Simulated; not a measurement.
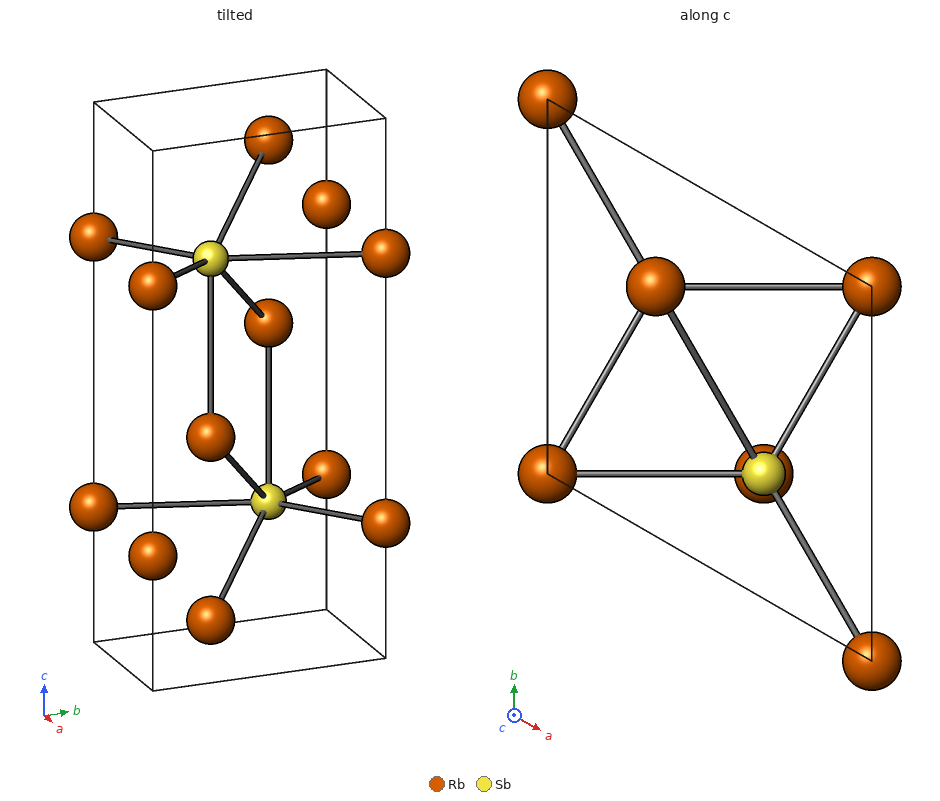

The image is a ball-and-stick drawing of a crystal, viewed slightly off an axis and along the c axis. The lines enclose the conventional unit cell; boundary atoms appear with their images. Cell: a = 6.42 Å, b = 6.42 Å, c = 11.38 Å, α = 90.00°, β = 90.00°, γ = 120.00°.

The initial geometry was a structure listed in the Materials Project. Earlier steps of the study may have refined or changed the cell and positions. A calculation with the program used it as input.

### What can be read from this drawing?

Its composition is Rb3Sb. It belongs to space group P6_3/mmc (No. 194) and has a primitive hexagonal lattice. One cell contains 6 Rb, 2 Sb, 8 atoms in all. Sb is coordinated by eleven Rb at about 3.7 to 4.2 Å. The bonds build a three-dimensional framework.

Electronic-structure method: DFT PBE, scalar-relativistic, plane waves, PAW. Parameters: plane-wave cutoff 420 eV, a 6×6×4 sampling of the Brillouin zone, Gaussian smearing of 0.01 eV, no spin polarisation.

### What is the band gap, if any?

A semiconductor at this level, with a gap of 0.08 eV, indirect.

### State the Bader charges by element.

Rb +0.64 e; Sb -1.92 e.

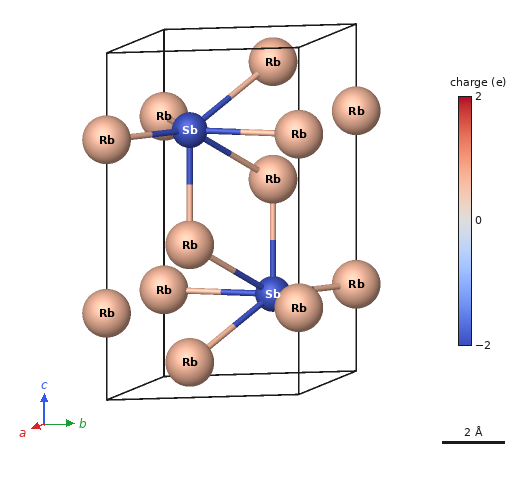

The atoms coloured by those charges. The run's cell of 8 atoms is drawn.

### Is the structure in equilibrium?

Yes. All forces vanish to within 0.01 eV/Å. The pressure is 0.0 GPa, close to zero.

Run time: a run of the PBE single point behind this (8 atoms in its input) needed 2 min of wall time on 2 threads of Arm Neoverse V1, with a peak memory of 1.8 GiB. Launch command: `dft run input.yaml --threads 2 --pin off --max-ram 5120MiB --backend cpu --events-out ev --progress --plain --runs-dir out`. The host was shared, so the time is rough. The program was a development build.
